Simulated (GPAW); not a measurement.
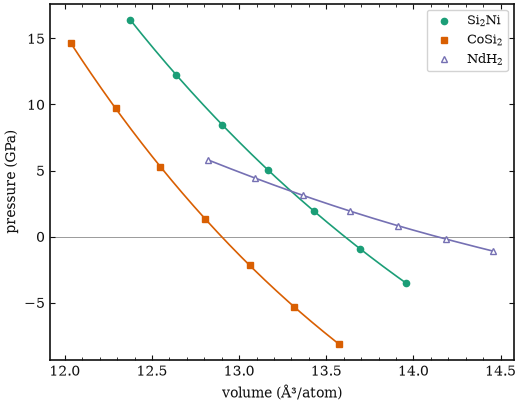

Pressure against volume, with one curve for each compound, for CoSi₂, NdH₂ and Si₂Ni (all in space group Fm-3m (No. 225)).

Settings that differ: Si2Ni: wave cutoff 600 eV, k mesh 9×9×9; CoSi2: wave cutoff 600 eV, k mesh 9×9×9; NdH2: wave cutoff 800 eV, k mesh 8×8×8.

The fitted equilibrium volumes, smallest first, are CoSi₂ 12.933, Si₂Ni 13.607, NdH₂ 14.147 Å³/atom. The fitted bulk moduli, smallest first, are NdH₂ 50.7, Si₂Ni 144.2, CoSi₂ 178.1 GPa. For Si₂Ni, the pressure falls from 16.40 GPa at volume 12.38 Å³/atom to −3.50 GPa at 13.96 Å³/atom, and changes sign near 13.61 Å³/atom. For CoSi₂, the pressure falls from 14.62 GPa at volume 12.04 Å³/atom to −8.13 GPa at 13.57 Å³/atom, and changes sign near 12.90 Å³/atom. For NdH₂, the pressure falls from 5.81 GPa at volume 12.82 Å³/atom to −1.10 GPa at 14.46 Å³/atom, and changes sign near 14.14 Å³/atom.

Computed with GPAW 26.7.0: PAW DFT in plane waves, on a grid or in atomic orbitals, collinear spins; energies at scaled volumes of the given cell, shape and fractions fixed, counted from the fit's minimum, third-order Birch-Murnaghan fit. Level: PBE, collinear spin.

- occupations: Fermi–Dirac
- smearing width: 0.05 eV
- potentials: GPAW PAW data sets (gpaw data 1.2.1)

Caveats: compensation charges of f shells cut short (NdH2); may lie on a higher state (NdH2).

Time and hardware: 3 timed runs behind this (PBE equation of state; inputs of 3 atoms) took 2.1 to 11 min of wall time each, on one thread of AMD EPYC 9R45 (Zen 5) or Arm Neoverse V1. The hosts were shared with other jobs.
